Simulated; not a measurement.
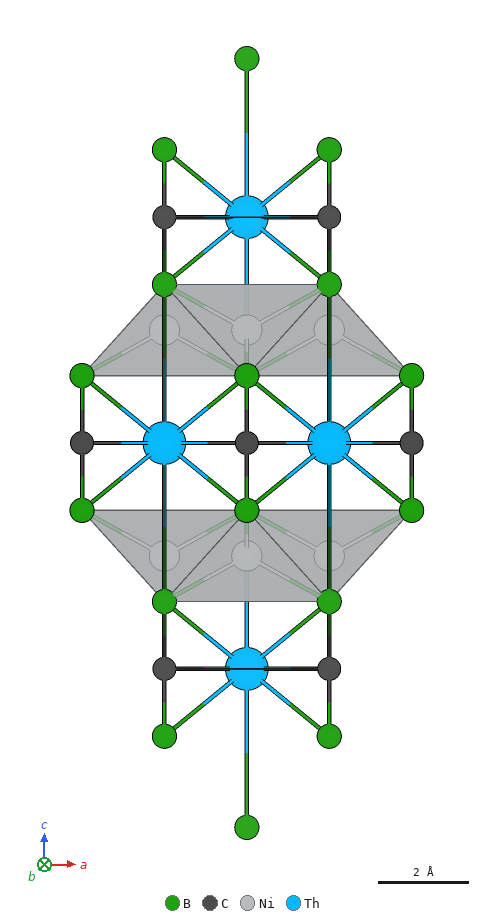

This polyhedral model is shown along the b axis. The solid box is one conventional unit cell, and 1×2×1 cells are shown. A few atoms beyond the faces are included.

The cell is given by a = 3.700 Å, b = 3.700 Å, c = 10.142 Å, α = 90.00°, β = 90.00°, γ = 90.00°.

The composition is ThNi2B2C.

### State the lattice type.

Body-centred tetragonal.

### What is the coordination of B?

Each B has five Th, four Ni and one C (about 3.0 to 3.6 Å to Th, 2.1 Å to Ni, 1.5 Å to C).

### What shapes are drawn, and how do they link up?

The polyhedra are NiB4 tetrahedra; they share corners and edges.

Provenance: a structure listed in the Materials Project. The geometry comes from a coarse first relaxation with the program, DFT PBE, scalar-relativistic, plane waves, PAW.

Cost: the PBE fixed-volume relaxation behind this (6 atoms in its input) took 21 s on 4 threads of Arm Neoverse V2, with a peak memory of 0.59 GiB. The host was shared, and the program was a development build.
